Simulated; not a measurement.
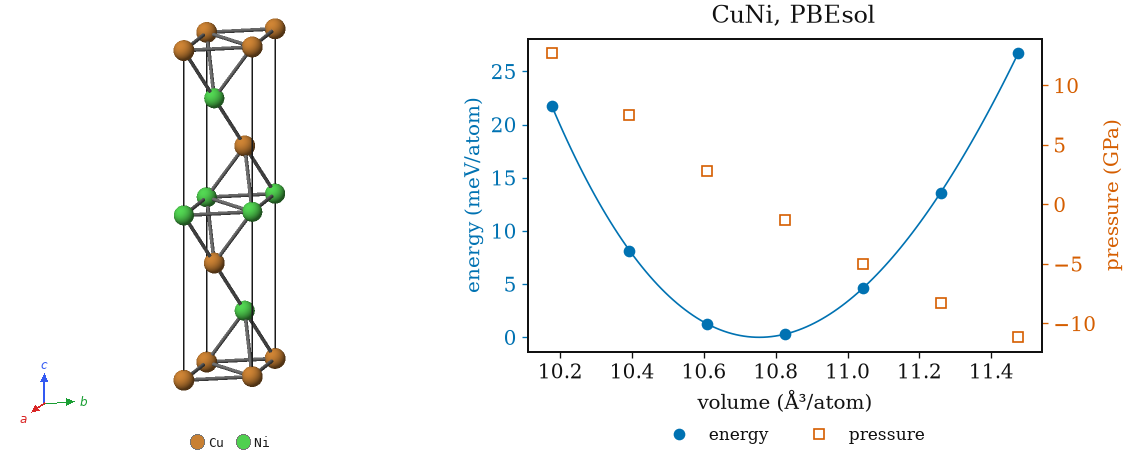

Calculation: all-electron LAPW DFT, collinear spins; energies at scaled volumes of the given cell, shape and fractions fixed, counted from the fit's minimum, third-order Birch-Murnaghan fit. Level: PBEsol, collinear spin.

| setting | value |
| --- | --- |
| k mesh | 12×12×12 |
| occupations | Fermi–Dirac |
| smearing width | 0.05 eV |
| potentials | all electron LAPW, scalar relativistic |
| program settings | basis error eV/atom 0.001 |

Cell as given: a = 4.316 Å, b = 4.316 Å, c = 4.316 Å, α = 33.37°, β = 33.37°, γ = 33.37°; 2 atoms.

**Figure.** Energy and pressure against volume for CuNi, space group R-3m (No. 166). The conventional cell is drawn beside the plot.

A third-order Birch–Murnaghan fit gives V0 = 10.75 Å³/atom, B0 = 201 GPa and B′ = 4.9. The energy is 21.76 meV/atom at volume 10.18 Å³/atom and 26.76 meV/atom at 11.48 Å³/atom; the lowest computed point is at volume 10.83 Å³/atom (0.30 meV/atom), in a single well. The pressure falls from 12.75 GPa at volume 10.18 Å³/atom to −11.16 GPa at 11.48 Å³/atom, and changes sign near 10.76 Å³/atom.

Limits of the calculation: the program warns: seeded moment not kept; the atomic fractions, and in a volume scan the shape, are frozen while scaling, which makes layered, chain and framework solids too stiff.

The PBEsol equation of state behind this (2 atoms in its input) took 6.1 min (wall time) on 2 threads of Intel Xeon Platinum 8488C (Sapphire Rapids). The host was shared with other jobs. The program was a development build.
